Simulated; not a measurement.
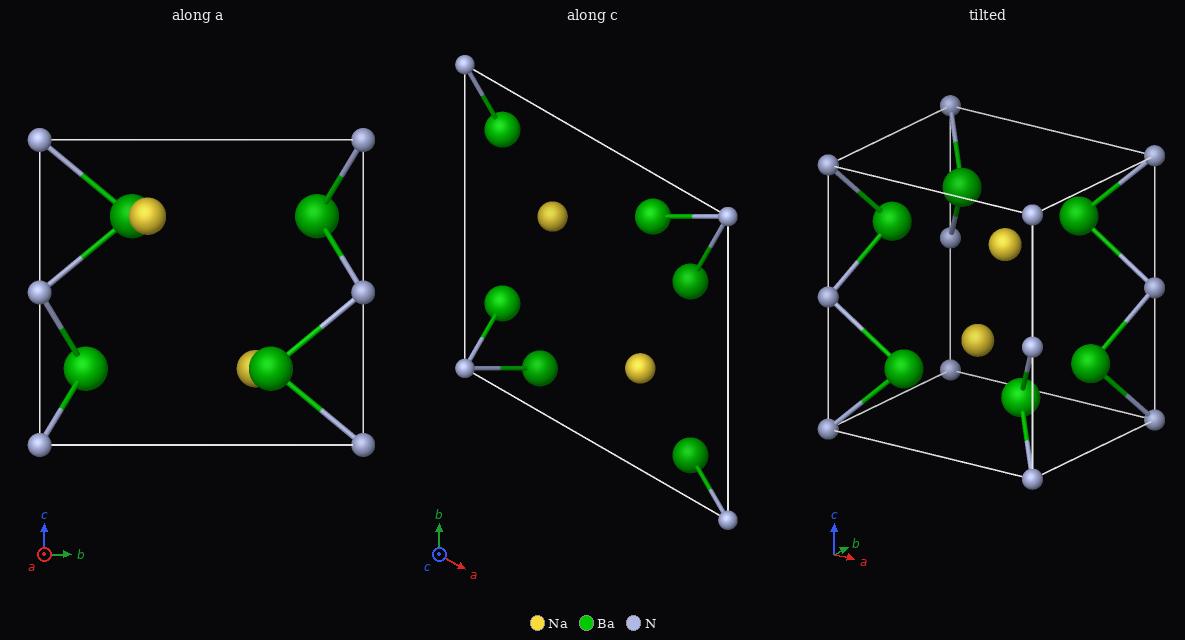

Shown here is a ball-and-stick view of the crystal, taken along the a axis, along the c axis and slightly off an axis. Thin lines show the conventional unit cell, with boundary atoms drawn in all their periodic places.

Describe the arrangement of the atoms.

- Its composition is Ba3NaN.
- Space group P6_3/mmc (No. 194), lattice primitive hexagonal.
- One cell contains 6 Ba, 2 Na, 2 N, 10 atoms in all.
- The Ba atoms are each bonded to two N in a bent arrangement. Around each N lie six Ba in a distorted octahedral arrangement.
- The bonds build Ba3N chains along [001]; Na atoms get no bond from the drawing's distance rule.

The initial geometry was a structure listed in the Materials Project. What is shown is the relaxed result from DFT PBE, scalar-relativistic, plane waves, PAW.

Time and hardware: a run of the PBE cell relaxation behind this (10 atoms in its input) took 8.8 min of wall time on one thread of Arm Neoverse V1, with a peak memory of 0.92 GiB. The host was shared with other jobs. The program was a development build.
